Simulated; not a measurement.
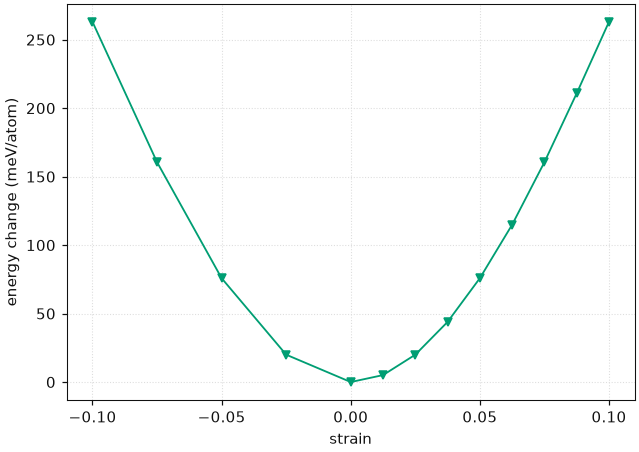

The picture above shows the energy change against strain.

Computed with an electronic-structure code: homogeneous strain of a crystal along one Voigt pattern with engineering shear, fractional coordinates fixed, by plane-wave density functional theory with PAW datasets, free energies less that of the undisturbed cell, pressure positive in compression; scalar-relativistic. Level: PBEsol, no spin polarisation.

Question: For which of these solids was it computed?
A. Ge, I4_1/amd (No. 141), 18.3 Å³/atom, strain pattern [0, 1, 0, 0, 0, 0]
B. W, Im-3m (No. 229), 16.3 Å³/atom, strain pattern [1, -1, 0, 0, 0, 0]
C. Sb, Pm-3m (No. 221), 31.6 Å³/atom, strain pattern [0, 1, 0, 0, 0, 0]

Answer: B, W: energy change from 0 meV/atom to 263 meV/atom. The others give: Ge, energy change from 0.00 meV/atom to 42.01 meV/atom; Sb, energy change from −22 meV/atom to 275 meV/atom.

For Sb, limits of the calculation: reference crystal is not relaxed.

For W, limits of the calculation: reference crystal is not relaxed.

Time and hardware: 25 of the runs behind this (PBEsol single point) took 4.9 to 34 s of wall time each (median 9.9 s), on 1 to 2 threads of various AMD EPYC, Arm Neoverse and Intel Xeon processors. The hosts were shared, so the times are rough. The program was a development build.
